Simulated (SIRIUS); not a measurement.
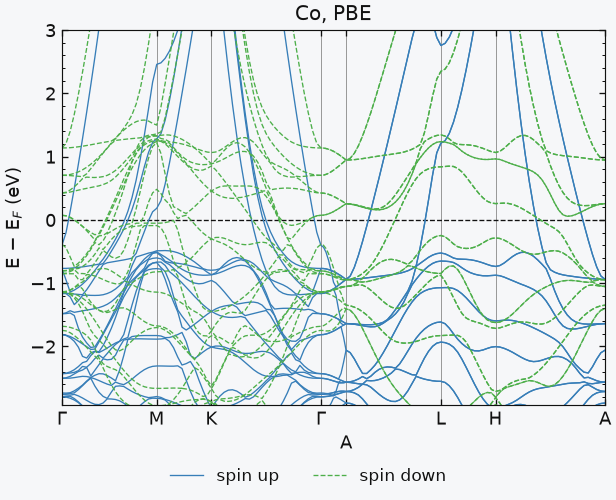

Band structure. Energies are counted from the Fermi level. The path runs straight from each named point to the next.

> Which Bravais lattice do the labels of the path belong to?

A hexagonal (primitive) lattice: the path Γ–M–K–Γ–A–L–H–A runs through the special points of its Brillouin zone.

Structure: Co, space group P6_3/mmc (No. 194), 4 atoms in the cell; a = 2.471 Å, c = 8.088 Å (hexagonal axes).

Level of theory: PBE, all-electron FP-LAPW (Koelling-Harmon valence), collinear spin, ferromagnetic start, no spin-orbit coupling, 12×12×4 k mesh, Fermi-Dirac smearing of 0.05 eV; code SIRIUS.

> Is there a gap at the Fermi level?

A metal: bands cross the Fermi level along this path.

> Which levels at L lie nearest to the Fermi level?

At L the nearest levels lie 0.25 eV below and 0.84 eV above the Fermi level.

The run ends ferromagnetic, with 6.56 μB a cell. The k mesh is thin for a metal, so its Fermi level is uncertain. Bands are joined in order of energy, so crossings between the computed points show as kinks or gaps.

Time and hardware: the PBE band structure behind this (4 atoms in its input) took 5.8 min on one thread of Arm Neoverse V2. The host was shared, so the time is rough.
